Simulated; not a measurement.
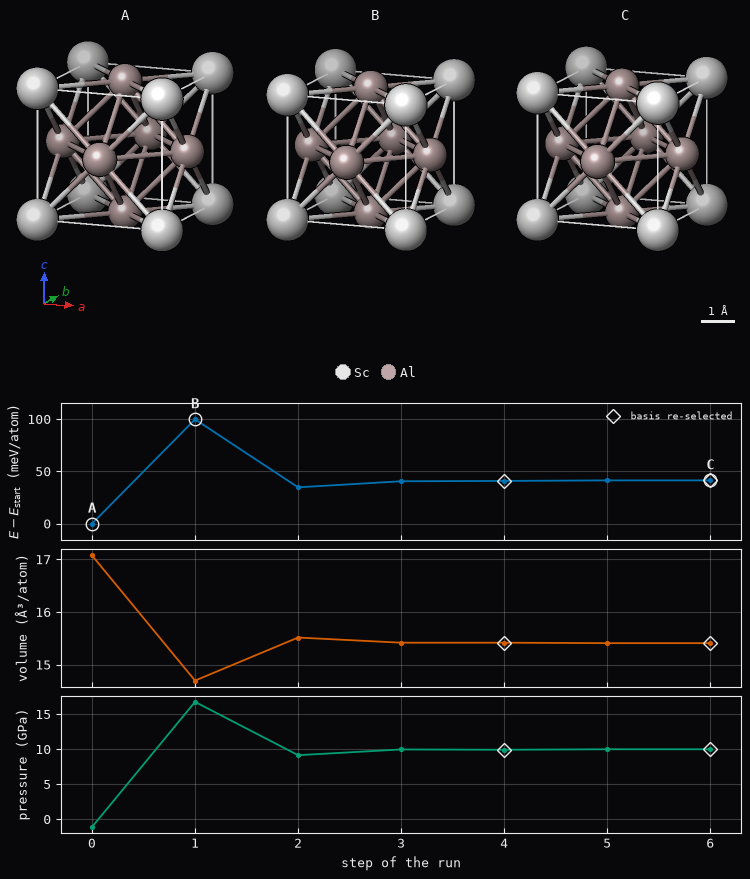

Frames of a relaxation of solid ScAl₃ (set up in Pm-3m), marked on the history of the run. Style: ball-and-stick. Shown: the cell of the calculation, slightly off an axis.

The run lets cell and atoms move.

These are results of Kohn-Sham DFT of a periodic cell, PBEsol, built-in PAW, not measurements.

Input file:
```yaml
crystal:
  lattice:
    - [4.08780657, 0.0, 0.0]
    - [0.0, 4.08780657, 0.0]
    - [0.0, 0.0, 4.08780657]
  atoms:
    - { symbol: Sc, position: [0.0, 0.0, 0.0] }
    - { symbol: Al, position: [0.5, 0.5, 0.0] }
    - { symbol: Al, position: [0.0, 0.5, 0.5] }
    - { symbol: Al, position: [0.5, 0.0, 0.5] }
hamiltonian:
  xc: pbesol
  pseudopotentials: { kind: paw }
kpoints:
  mp_grid: { grid: [7, 7, 7] }
scf:
  occupations: { method: fermi_dirac, width: 0.05 }
output:
  forces: true
  stress: true
  eigenvalues: true
relax:
  f_tol: 0.01
  max_steps: 40
  cell: { stress_tol: 0.05, p_target: 10.0 }
```

Command:
```bash
dft run input.yaml --threads 2 --pin off --max-ram 5632MiB --backend cpu --events-out ev --progress --plain --runs-dir out
```

Question: What happens along the run?

Answer: No atom moves by more than 0.005 Å relative to the cell. Cell: a = b = c 4.088 → 3.950 Å (−3.4 %). Volume −9.8 %. Among the contacts that change: Al–Sc 2.891 → 2.793 Å, Al–Al 2.891 → 2.793 Å. The space group stays Pm-3m (No. 221). The energy rises by 41.4 meV per atom in 4 accepted moves (6 points after the start). With the target pressure of 10 GPa, the enthalpy E + pV changes by −62.6 meV per atom. All forces vanish by symmetry, so only the cell relaxes. Pressure: −1.12 GPa at the start and 10.00 GPa at the end. At 2 points the geometry stayed and the basis and grid were re-selected for the new cell (energy shift of 0.3 meV per atom at most each time). Energy changes below include the shifts from bases selected anew. From step 0 to 1: volume −13.9 %, energy +99.8 meV per atom. From step 1 to 6: volume +4.8 %, energy −58.4 meV per atom.

```
step  E − E(0), meV/atom  pressure, GPa  volume, Å³/atom                      note
   0                0.00          -1.12           17.077                          
   1               99.83          16.77           14.699                          
   2               34.78           9.15           15.517                          
   3               40.59           9.97           15.419                          
   4               40.90           9.93           15.419  same geometry, new basis
   5               41.42          10.00           15.410                          
   6               41.42          10.00           15.410  same geometry, new basis
```

Cost: the PBEsol cell relaxation behind this (4 atoms in its input) took 8.8 s of wall time on 2 threads of Arm Neoverse N1, with a peak memory of 0.33 GiB. The host was shared, and the program was a development build.
